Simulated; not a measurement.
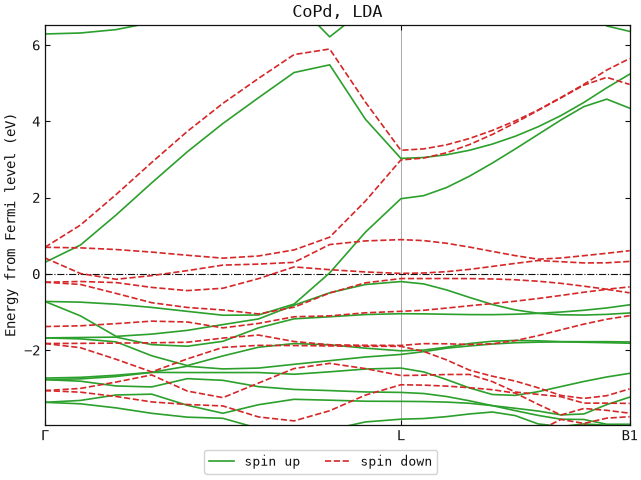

Band structure. Energies are counted from the Fermi level.

The material is CoPd, space group R-3m (No. 166), 2 atoms in the primitive cell; a = 2.692 Å, c = 12.882 Å (hexagonal axes).

LDA, all-electron LAPW, collinear spin, ferromagnetic start, no spin-orbit coupling, 11×11×11 k mesh, Fermi-Dirac smearing of 0.05 eV.

Is there a gap at the Fermi level?

A metal: bands cross the Fermi level along this path.

Which levels at B1 lie nearest to the Fermi level?

At B1 the nearest levels lie 0.34 eV below and 0.32 eV above the Fermi level.

The run ends ferromagnetic, with 2.17 μB a cell. The magnetic state is the one that this start led to; another may lie lower. The k mesh is thin for a metal, so its Fermi level is uncertain. The cell is at −16 GPa in this functional. The cell comes from a database of computed structures, and whether it is the stable form of this composition wasn't checked. Bands are joined in order of energy, so crossings between the computed points show as kinks or gaps. In reduced coordinates of the cell that was run, L is (0.5, 0, 0) and B1 is (0.5, 0.189, −0.189).

Time and hardware: a run of the LDA band structure behind this (2 atoms in its input) took 53 s of wall time on 2 threads of Arm Neoverse V2, with a peak memory of 0.83 GiB. The command was `dft run input.yaml --threads 2 --pin off --max-ram 6144MiB --backend cpu --events-out ev --progress --plain --runs-dir out`. The host was shared, so the time is rough. The program was a development build.
